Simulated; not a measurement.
Input file:

```
crystal:
  lattice:
    - [-1.604761016, -2.7795276138, 0.0]
    - [1.604761016, -2.7795276138, 0.0]
    - [0.0, -0.4630693005, 10.4819366247]
  atoms:
    - { symbol: Mg, position: [-0.06941389, -0.06941389, 0.8333] }
    - { symbol: Mg, position: [0.3194527767, 0.3194527767, 0.1666333333] }
    - { symbol: Mg, position: [0.6250194433, 0.6250194433, 0.4999666667] }
    - { symbol: O, position: [0.9781682362, 0.9781682362, 0.262086] }
    - { symbol: O, position: [0.2837349029, 0.2837349029, 0.5954193333] }
    - { symbol: O, position: [0.5893015695, 0.5893015695, 0.9287526667] }
    - { symbol: O, position: [0.9663039838, 0.9663039838, 0.404514] }
    - { symbol: O, position: [0.2718706505, 0.2718706505, 0.7378473333] }
    - { symbol: O, position: [0.6607373171, 0.6607373171, 0.0711806667] }
basis:
  ecutwfc: 420
kpoints:
  mp_grid: { grid: [10, 10, 3] }
hamiltonian:
  xc: pbesol
scf:
  occupations: { method: gaussian, width: 0.05 }
output:
  forces: true
  stress: true
  eigenvalues: true
  write_density: true
  write_potential: true
  elf: true
  volumetric_format: npy
```

Launched as:

```sh
dft run input.yaml --threads 2 --pin off --max-ram 5120MiB --backend cpu --events-out ev --progress --plain --runs-dir out
```

Below, planes, directions and counts refer to the conventional cell (a = 5.56 Å, b = 3.21 Å, c = 10.49 Å, α = 90.00°, β = 92.53°, γ = 90.00°).

Space group C2/m; a cell that goes back to a database of computed crystals (as listed there, or changed since), not necessarily the ambient phase; not relaxed (largest force 1.4 eV/Å); computed pressure about −6 GPa in this cell.

Method: DFT PBEsol, scalar-relativistic, plane waves, PAW.

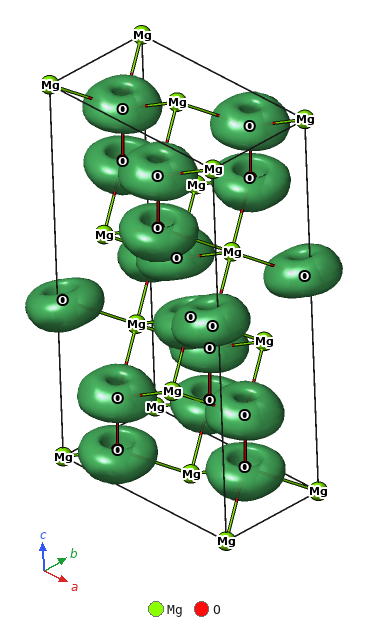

MgO2. Isosurface of the electron localisation function at 0.75 (green), seen at an oblique angle. Core shells and regions of very low density are left out. Sticks mark near contacts.

Core electrons are frozen (PAW), and the valence fields are smoothed inside the atomic spheres.

Q: Where are the electrons localised?

A: The ELF exceeds this value in twelve regions wrapped around O (the valence shell of each), counted in one cell of 18 atoms. Any copies at cell faces, edges or corners count once. Profiles from the grid: O–O (1.49 Å): the ELF peaks at about 0.70 between the atoms. Mg–O (2.11 Å): the ELF peaks at about 0.90 in the valence shell of O, 0.6 Å from its nucleus, and is about 0.35 at the midpoint: a closed-shell, largely ionic contact.

Cost: the PBEsol single point behind this (9 atoms in its input) took 8 s on 2 threads of virtual AMD Turin (Zen 5), with a peak memory of 0.56 GiB. The host was shared with other jobs. The program was a development build.
